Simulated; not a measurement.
# Run report: BiS2, band-structure calculation (part 2 of 2)

Continued. System: BiS2 (12 atoms in the cell). Method: DFT PBEsol, spin-orbit coupling, plane waves, PAW; cutoff 420 eV, 8×8×4 k-mesh, Gaussian smearing of 0.02 eV. The structure derives from a Materials Project entry.

Geometry of the input (Å; fractional positions):
```
7.8785  -1.9966  0.0341
7.8785  1.9966  0.0341
-6.9421  0.0000  8.8047
Bi 0.7072  0.7072  0.6130
Bi 0.6011  0.6011  0.8744
Bi 0.3989  0.3989  0.1256
Bi 0.2928  0.2928  0.3870
S  0.6535  0.6535  0.3375
S  0.2145  0.2145  0.8476
S  0.0769  0.0769  0.0320
S  0.7855  0.7855  0.1524
S  0.9635  0.9635  0.5521
S  0.9231  0.9231  0.9680
S  0.3465  0.3465  0.6625
S  0.0365  0.0365  0.4479
```

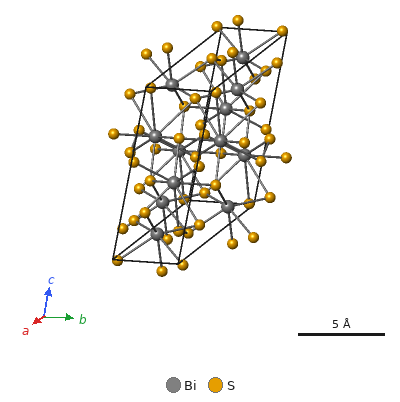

Figure 1. The structure as given in the input (ball-and-stick view of the cell 2 times as large as that of the calculation, set on its symmetry axes, seen slightly off an axis; bonded neighbours outside the cell are drawn too). An atom can appear more than once, as a periodic image.

### The program's output, continued
```
  k-point 0: bands = ["-15.9750", "-15.9750", "-15.9743", "-15.9743", "-15.9563", "-15.9563", "-15.9551", "-15.9551", "-15.9318", "-15.9318", "-15.9301", "-15.9301", "-15.9244", "-15.9244", "-15.9235", "-15.9235", "-12.9982", "-12.9982", "-12.9951", "-12.9951", "-12.9767", "-12.9767", "-12.9741", "-12.9741", "-12.9646", "-12.9646", "-12.9586", "-12.9586", "-12.9561", "-12.9561", "-12.9517", "-12.9517", "-12.9410", "-12.9410", "-12.9386", "-12.9386", "-12.9298", "-12.9298", "-12.9179", "-12.9179", "-6.9626", "-6.9626", "-6.4960", "-6.4960", "-5.1736", "-5.1736", "-5.0868", "-5.0868", "-4.1905", "-4.1905", "-3.9685", "-3.9685", "-3.4829", "-3.4829", "-3.2370", "-3.2370", "-1.1254", "-1.1254", "-0.9780", "-0.9780", "-0.5318", "-0.5318", "0.1895", "0.1895", "2.7333", "2.7333", "3.5753", "3.5753", "3.8512", "3.8512", "3.8679", "3.8679", "4.5527", "4.5527", "4.8844", "4.8844", "4.9194", "4.9194", "5.1250", "5.1250", "5.2535", "5.2535", "5.4450", "5.4450", "5.7448", "5.7448", "5.9134", "5.9134", "6.1330", "6.1330", "6.5406", "6.5406", "6.7301", "6.7301", "6.9474", "6.9474", "7.3425", "7.3425", "7.4303", "7.4303", "7.4539", "7.4539", "7.8743", "7.8743", "8.1342", "8.1342", "8.3100", "8.3100", "9.0227", "9.0227", "9.3799", "9.3799", "9.5248", "9.5248", "10.5498", "10.5498", "10.5821", "10.5821", "10.8062", "10.8062", "11.2024", "11.2024", "11.3157", "11.3157", "11.4956", "11.4956", "11.7462", "11.7462", "11.8216", "11.8216", "11.8396", "11.8396"]
  k-point 1: bands = ["-15.9750", "-15.9750", "-15.9743", "-15.9743", "-15.9563", "-15.9563", "-15.9551", "-15.9551", "-15.9318", "-15.9318", "-15.9301", "-15.9301", "-15.9244", "-15.9244", "-15.9235", "-15.9235", "-12.9981", "-12.9981", "-12.9951", "-12.9951", "-12.9767", "-12.9767", "-12.9742", "-12.9742", "-12.9648", "-12.9648", "-12.9582", "-12.9582", "-12.9564", "-12.9564", "-12.9517", "-12.9517", "-12.9411", "-12.9411", "-12.9385", "-12.9385", "-12.9297", "-12.9297", "-12.9179", "-12.9179", "-6.9215", "-6.9215", "-6.5443", "-6.5443", "-5.2086", "-5.2086", "-5.1388", "-5.1388", "-4.0322", "-4.0322", "-3.8889", "-3.8889", "-3.5077", "-3.5077", "-3.3616", "-3.3616", "-1.1018", "-1.1018", "-0.7550", "-0.7550", "-0.6731", "-0.6731", "0.0608", "0.0608", "2.7241", "2.7241", "3.1976", "3.1976", "3.7327", "3.7327", "4.1959", "4.1959", "4.5559", "4.5559", "4.8048", "4.8048", "4.9079", "4.9079", "5.2100", "5.2100", "5.4159", "5.4159", "5.7546", "5.7546", "5.8523", "5.8523", "6.0713", "6.0713", "6.2901", "6.2901", "6.5404", "6.5404", "6.7242", "6.7242", "6.8532", "6.8532", "6.9796", "6.9796", "7.2610", "7.2610", "7.5843", "7.5843", "7.8478", "7.8478", "7.9126", "7.9126", "8.1195", "8.1195", "9.0908", "9.0908", "9.4165", "9.4165", "9.7369", "9.7369", "10.4632", "10.4632", "10.6694", "10.6694", "10.7742", "10.7742", "11.0541", "11.0541", "11.2710", "11.2710", "11.5825", "11.5825", "11.7427", "11.7427", "11.8172", "11.8172", "12.0829", "12.0829"]
  k-point 2: bands = ["-15.9750", "-15.9750", "-15.9743", "-15.9743", "-15.9563", "-15.9563", "-15.9551", "-15.9551", "-15.9318", "-15.9318", "-15.9301", "-15.9301", "-15.9244", "-15.9244", "-15.9235", "-15.9235", "-12.9981", "-12.9981", "-12.9950", "-12.9950", "-12.9766", "-12.9766", "-12.9744", "-12.9744", "-12.9649", "-12.9649", "-12.9574", "-12.9574", "-12.9570", "-12.9570", "-12.9517", "-12.9517", "-12.9412", "-12.9412", "-12.9384", "-12.9384", "-12.9296", "-12.9296", "-12.9180", "-12.9180", "-6.8647", "-6.8647", "-6.6094", "-6.6094", "-5.2284", "-5.2284", "-5.1907", "-5.1907", "-3.8787", "-3.8787", "-3.7068", "-3.7068", "-3.5960", "-3.5960", "-3.5274", "-3.5274", "-0.9803", "-0.9803", "-0.9009", "-0.9009", "-0.3981", "-0.3981", "-0.2184", "-0.2184", "2.7182", "2.7182", "3.0197", "3.0197", "3.7322", "3.7322", "3.9004", "3.9004", "4.7008", "4.7008", "4.8180", "4.8180", "5.2460", "5.2460", "5.4233", "5.4233", "5.5518", "5.5518", "5.7312", "5.7312", "5.9191", "5.9191", "6.1703", "6.1703", "6.5023", "6.5023", "6.5158", "6.5158", "6.7361", "6.7361", "6.8208", "6.8208", "6.8630", "6.8630", "7.3093", "7.3093", "7.3154", "7.3154", "7.3672", "7.3672", "7.9272", "7.9272", "8.0833", "8.0833", "9.1884", "9.1884", "9.3518", "9.3518", "9.9831", "9.9831", "10.3048", "10.3048", "10.7490", "10.7490", "10.8029", "10.8029", "11.0910", "11.0910", "11.1440", "11.1440", "11.5657", "11.5657", "11.7319", "11.7319", "12.0003", "12.0003", "12.1087", "12.1087"]
  k-point 77: bands = ["-15.9750", "-15.9750", "-15.9743", "-15.9743", "-15.9562", "-15.9562", "-15.9553", "-15.9553", "-15.9318", "-15.9318", "-15.9301", "-15.9301", "-15.9243", "-15.9243", "-15.9236", "-15.9236", "-12.9981", "-12.9981", "-12.9952", "-12.9952", "-12.9772", "-12.9772", "-12.9735", "-12.9735", "-12.9646", "-12.9646", "-12.9582", "-12.9582", "-12.9570", "-12.9570", "-12.9516", "-12.9516", "-12.9416", "-12.9416", "-12.9378", "-12.9378", "-12.9298", "-12.9298", "-12.9178", "-12.9178", "-6.7621", "-6.7621", "-6.5103", "-6.5103", "-5.5821", "-5.5821", "-5.5429", "-5.5429", "-3.8502", "-3.8502", "-3.7850", "-3.7850", "-2.6267", "-2.6267", "-2.5321", "-2.5321", "-2.0887", "-2.0887", "-2.0270", "-2.0270", "-0.1015", "-0.1015", "-0.0248", "-0.0248", "3.4350", "3.4350", "3.8073", "3.8073", "4.0203", "4.0203", "4.0626", "4.0626", "4.3021", "4.3021", "4.4223", "4.4223", "4.6267", "4.6267", "4.7354", "4.7354", "5.6041", "5.6041", "5.7599", "5.7599", "6.0859", "6.0859", "6.1476", "6.1476", "6.1883", "6.1883", "6.5452", "6.5452", "6.8111", "6.8111", "6.8944", "6.8944", "6.9954", "6.9954", "7.1727", "7.1727", "7.2503", "7.2503", "7.3290", "7.3290", "7.8546", "7.8546", "7.9062", "7.9062", "9.4449", "9.4449", "9.6989", "9.6989", "10.0073", "10.0073", "10.1177", "10.1177", "10.8646", "10.8646", "10.9187", "10.9187", "11.1698", "11.1698", "11.4481", "11.4481", "11.6598", "11.6598", "11.7202", "11.7202", "12.1938", "12.1938", "12.3625", "12.3625"]
--- Löwdin populations: 12 sites ---
  site symbol       q [e]
     0     Bi     14.2650
     1     Bi     14.2832
     2     Bi     14.2832
     3     Bi     14.2650
     4      S      6.3971
     5      S      6.4178
     6      S      6.1271
     7      S      6.4178
     8      S      6.2031
     9      S      6.1271
    10      S      6.3971
    11      S      6.2031
  spilling = 0.005681 (of n_electrons = 108.000000)
```

### File populations.tsv
```
# site	symbol	l	j	q
# orbitals = lowdin
# n_electrons = 108.000000
# spilling = 0.005681
0	Bi	0_6S	0.5	1.948876
0	Bi	1_6P	0.5	0.968668
0	Bi	1_6P	1.5	1.349248
0	Bi	2_5D	1.5	3.999442
0	Bi	2_5D	2.5	5.998776
1	Bi	0_6S	0.5	1.948603
1	Bi	1_6P	0.5	0.983552
1	Bi	1_6P	1.5	1.352946
1	Bi	2_5D	1.5	3.999387
1	Bi	2_5D	2.5	5.998693
2	Bi	0_6S	0.5	1.948603
2	Bi	1_6P	0.5	0.983552
2	Bi	1_6P	1.5	1.352946
2	Bi	2_5D	1.5	3.999387
2	Bi	2_5D	2.5	5.998693
3	Bi	0_6S	0.5	1.948876
3	Bi	1_6P	0.5	0.968668
3	Bi	1_6P	1.5	1.349248
3	Bi	2_5D	1.5	3.999442
3	Bi	2_5D	2.5	5.998776
4	S	0_3S	0.5	1.839917
4	S	1_3P	0.5	1.530836
4	S	1_3P	1.5	3.026373
5	S	0_3S	0.5	1.844870
5	S	1_3P	0.5	1.533859
5	S	1_3P	1.5	3.039048
6	S	0_3S	0.5	1.817957
6	S	1_3P	0.5	1.444659
6	S	1_3P	1.5	2.864486
7	S	0_3S	0.5	1.844870
7	S	1_3P	0.5	1.533859
7	S	1_3P	1.5	3.039048
8	S	0_3S	0.5	1.831661
8	S	1_3P	0.5	1.461467
8	S	1_3P	1.5	2.909924
9	S	0_3S	0.5	1.817957
9	S	1_3P	0.5	1.444659
9	S	1_3P	1.5	2.864486
10	S	0_3S	0.5	1.839917
10	S	1_3P	0.5	1.530836
10	S	1_3P	1.5	3.026373
11	S	0_3S	0.5	1.831661
11	S	1_3P	0.5	1.461467
11	S	1_3P	1.5	2.909924
```

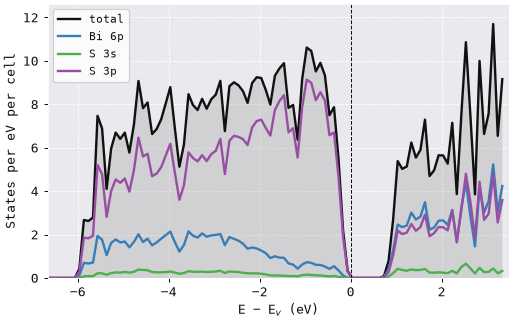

Figure 2. Density of states (projected on Löwdin-orthogonalised atomic shells), with energies from the valence-band top. There is a gap of 0.67 eV on the k-point mesh.

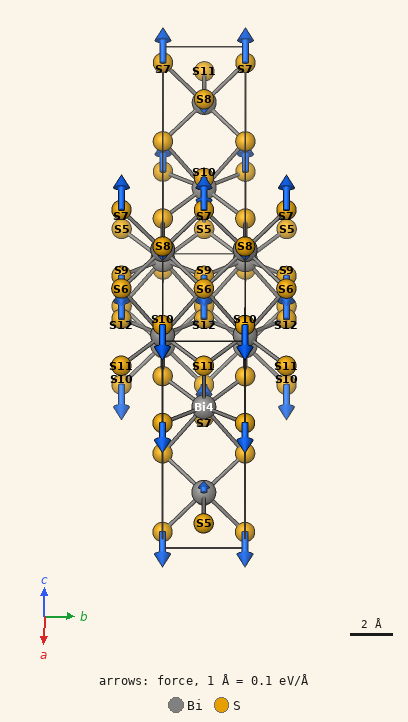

Figure 3. Forces on the atoms as blue arrows (ball-and-stick view of the cell 2 times as large as that of the calculation, set on its symmetry axes, seen at an oblique angle; bonded neighbours outside the cell are drawn too; atoms are numbered from 1 in the order of the input). The largest act on S7, S10 (0.18 eV/Å); S9, S12 (0.16 eV/Å); Bi2, Bi3 (0.06 eV/Å). The geometry is not a stationary point of this energy.

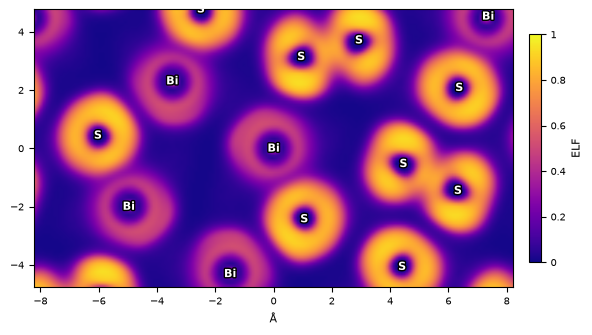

Figure 4. ELF on the (010) plane of the conventional cell. Atoms in the plane: Bi and S. S–S (2.06 Å): the ELF peaks at about 0.80 between the atoms (a shared electron pair). Bi–S (2.65 Å): the ELF peaks at about 0.85 in the valence shell of S, 0.8 Å from its nucleus, and drops to about 0.30 between the two atoms. The strong features right at Bi lie inside the PAW spheres (semicore, d or f shells) and say nothing about bonding. The plotted fields are those of the smooth pseudo-waves, so they aren't physical inside the PAW spheres.

### Key numbers

```json
{"quantity": "outcome", "value": "converged"}
{"quantity": "space group (tolerance 0.01 Å)", "value": "C2/m (12)"}
{"quantity": "electrons treated", "value": "108"}
{"quantity": "free energy", "value": "−56213.4972 eV"}
{"quantity": "Fermi energy", "value": "8.690 eV"}
{"quantity": "gap on the k-point mesh", "value": "0.67 eV"}
{"quantity": "gap on the band path", "value": "0.65 eV"}
{"quantity": "net moment of the cell", "value": "0.00 μB"}
{"quantity": "integrated absolute moment", "value": "0.00 μB"}
{"quantity": "pressure", "value": "0.42 GPa"}
{"quantity": "largest force (length of the vector)", "value": "0.184 eV/Å"}
{"quantity": "hardware", "value": "8 threads of Oxide Virtual Turin-like (Zen 5), 32 GiB of memory available, shared host"}
{"quantity": "wall time", "value": "3.1 min (CPU time 23 min)"}
{"quantity": "peak memory", "value": "7.5 GiB"}
```
